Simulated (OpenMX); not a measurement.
# PtTe2: 7 runs along one coordinate

System: PtTe2 (P-3m1, 3 atoms in the cell).
Method: Kohn-Sham DFT of a periodic cell, LDA, OpenMX 2013 LDA set, no spin polarisation (OpenMX 3.8.5).

The 7 runs differ only in the geometry, by an even scaling of the cell at fixed fractional positions. The structure derives from an entry of the Crystallography Open Database.

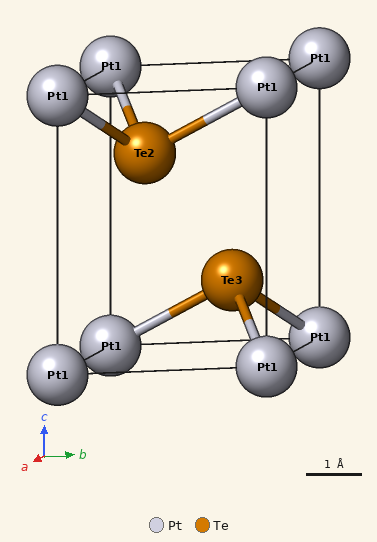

Figure 1. The structure of run 4 (ball-and-stick view of the cell of the calculation, seen slightly off an axis; atoms are numbered from 1 in the order of the input). An atom can appear more than once, as a periodic image.

## Input of run 4
```
System.CurrrentDirectory             ./
System.Name                          Te2Pt
DATA.PATH                            ./DFT_DATA13
level.of.stdout                      1
level.of.fileout                     0
Species.Number                       2
<Definition.of.Atomic.Species
  Pt  Pt7.0-s3p2d2f1         Pt_CA13
  Te  Te7.0-s3p2d2f1         Te_CA13
Definition.of.Atomic.Species>

Atoms.Number                         3
Atoms.SpeciesAndCoordinates.Unit     FRAC
<Atoms.SpeciesAndCoordinates
    1  Pt    0.0000000000    0.0000000000    0.0000000000   8.000  8.000
    2  Te    0.6666666667    0.3333333333    0.7500000000   8.000  8.000
    3  Te    0.3333333333    0.6666666667    0.2500000000   8.000  8.000
Atoms.SpeciesAndCoordinates>

Atoms.UnitVectors.Unit               Ang
<Atoms.UnitVectors
     4.0100000000    0.0000000000    0.0000000000
    -2.0050000000    3.4727618692    0.0000000000
     0.0000000000    0.0000000000    5.2010000000
Atoms.UnitVectors>

scf.XcType                           LDA
scf.SpinPolarization                 off
scf.ElectronicTemperature            580.226
scf.energycutoff                     500.0
scf.maxIter                          100
scf.EigenvalueSolver                 band
scf.Kgrid                            9 9 5
scf.Mixing.Type                      rmm-diisk
scf.Init.Mixing.Weight               0.05
scf.Min.Mixing.Weight                0.001
scf.Max.Mixing.Weight                0.3
scf.Mixing.History                   25
scf.Mixing.StartPulay                8
scf.criterion                        1.0e-8
scf.stress.tensor                    on
MD.Type                              nomd
Band.dispersion                      on
Band.Nkpath                          9
<Band.kpath
    8   0.000000  0.000000  0.000000    0.500000  0.000000  0.000000  G M
    5   0.500000  0.000000  0.000000    0.333333  0.333333  0.000000  M K
    9   0.333333  0.333333  0.000000    0.000000  0.000000  0.000000  K G
    5   0.000000  0.000000  0.000000    0.000000  0.000000  0.500000  G A
    8   0.000000  0.000000  0.500000    0.500000  0.000000  0.500000  A L
    5   0.500000  0.000000  0.500000    0.333333  0.333333  0.500000  L H
    9   0.333333  0.333333  0.500000    0.000000  0.000000  0.500000  H A
    5   0.500000  0.000000  0.500000    0.500000  0.000000  0.000000  L M
    5   0.333333  0.333333  0.000000    0.333333  0.333333  0.500000  K H
Band.kpath>
```

Command:
```bash
openmx Te2Pt.dat -nt 1 > Te2Pt.std
```

Run 5 has the same physical settings and fractional positions; its lattice vectors (Å) are:
```
   4.036557    0.000000    0.000000
  -2.018279    3.495761    0.000000
   0.000000    0.000000    5.235445
```

## Results, with one run withheld

| run | volume per atom (Å³) | free energy per atom, from the lowest run given (meV) |
| --- | --- | --- |
| 1 | 22.694 | 97.24 |
| 2 | 23.177 | 59.38 |
| 3 | 23.660 | 31.83 |
| 4 | 24.143 | 13.42 |
| 5 | 24.626 | ? |
| 6 | 25.108 | 0.00 |
| 7 | 25.591 | 3.40 |

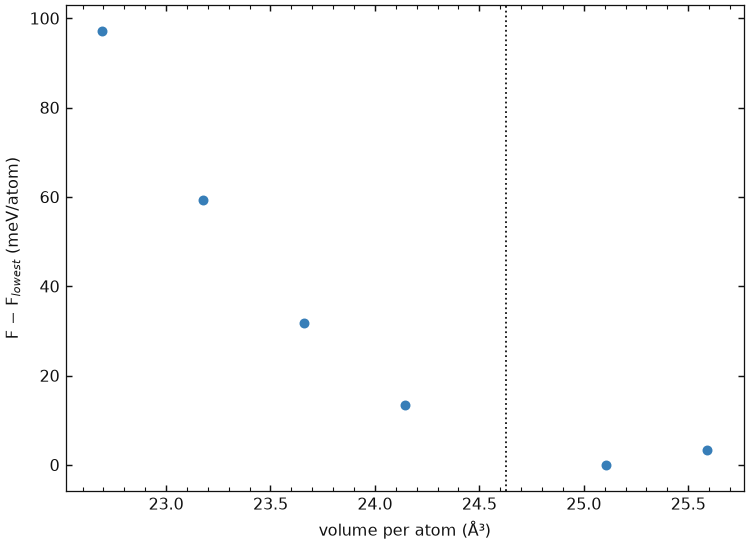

Figure 2. Free energy per atom of the runs given; the dotted line marks run 5.

What should run 5 give?

A cubic polynomial in V^(−2/3) (the Birch–Murnaghan form), fitted to the 6 runs given, misses them by at most 0.02 meV per atom. With x = V^(−2/3) − 0.12010 Å⁻², it reads F = 17.072 + 10067 x + 1.507e+06 x² + 6.2927e+06 x³ (meV per atom). At run 5 it gives 3.09 meV per atom, and the run itself gives 3.10. The fit has its minimum at 25.088 Å³ per atom, where V d²F/dV² gives 111 GPa. Cell shape and fractional positions are held, so this is the stiffness under even scaling; the relaxed bulk modulus wasn't computed and can be far lower in a crystal of layers, chains or molecules like this one.

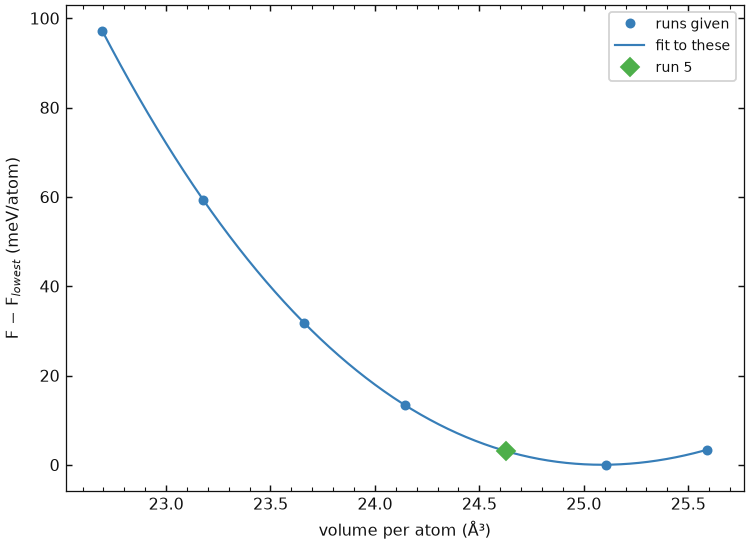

Figure 3. The fit and the withheld run.

## Some lines of the output (run 5)
```
[...]
  Cell_Volume =    498.543329509292 (Bohr^3)
        Total energy (Hartree) at MD = 1
   kloop=0
   kloop=1
   kloop=202
```

Notes: Points of doubt noted for this run: few d functions beyond semicore. Spin–orbit coupling is left out, which matters for Pt. With a small basis of atomic orbitals these values can differ much from converged plane-wave results.

Wall time of the runs with 3 atoms in the input: LDA single point (6 runs), 3.3 to 3.7 min each; LDA band structure, 3.8 min. They ran on one thread of Arm Neoverse V1. The times give a sense of scale, and aren't a controlled comparison. The hosts were shared, so the times are rough.
